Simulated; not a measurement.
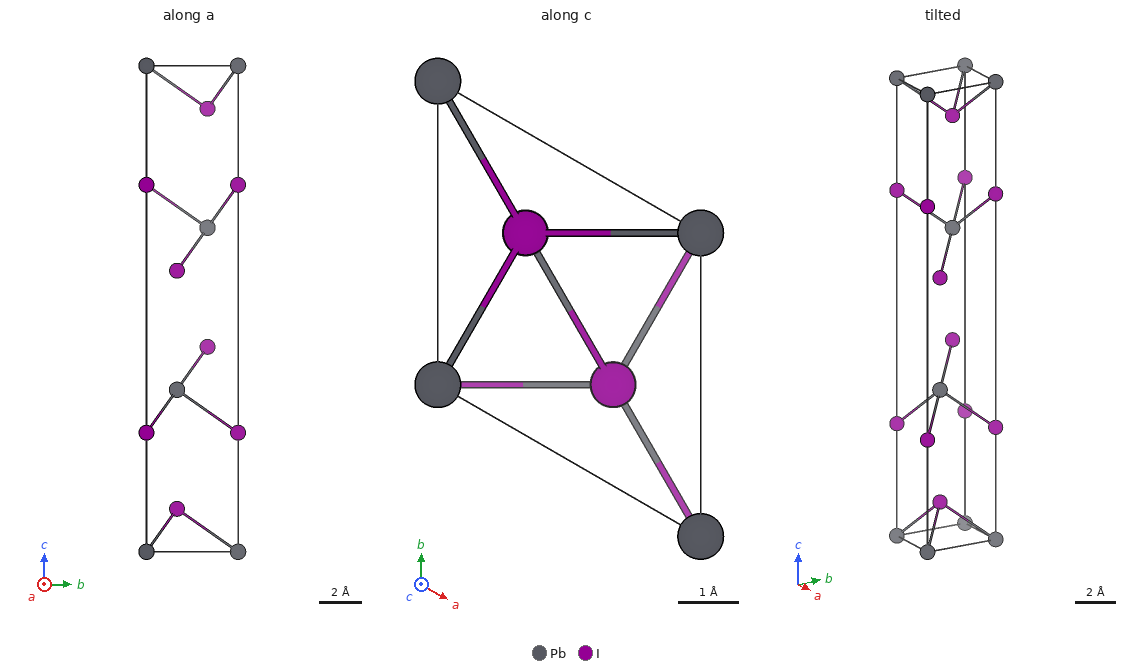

Structure drawing (ball-and-stick), viewed along the a axis, along the c axis and slightly off an axis. One conventional unit cell is outlined, and atoms on its boundary appear in each equivalent place. Cell: a = 5.073 Å, b = 5.073 Å, c = 23.310 Å, α = 90.00°, β = 90.00°, γ = 120.00°.

The formula is PbI$_{2}$. It takes space group R-3m (No. 166) on a rhombohedral (trigonal R) lattice. Prototype: cadmium chloride (CdCl₂) type. The cell has 9 atoms, namely 3 Pb, 6 I. Pb is linked to six I in an octahedral arrangement at about 3.6 Å. Each I atom has three Pb in a trigonal pyramidal arrangement at about 3.6 Å around it. The contacts within bonding distance build PbI2 layers parallel to (001).

It goes back to a structure as deposited in the Crystallography Open Database. Earlier steps of the study may have refined or changed the cell and positions. It was run through an electronic-structure code as a DFT input.

At this level of theory the cell isn't at rest (stretched, at -4 GPa and forces up to 0.7 eV/Å), so its distances can differ from those at equilibrium, the more so the softer the solid.

Cost: the PBE+D3(BJ) single point behind this (3 atoms in its input) took 6.5 s on one thread (processor not recorded). Launch command: `dft run input.yaml --threads 1 --pin off --max-ram 1331MiB --backend cpu --events-out ev --progress --plain --runs-dir out`. The program was a development build.
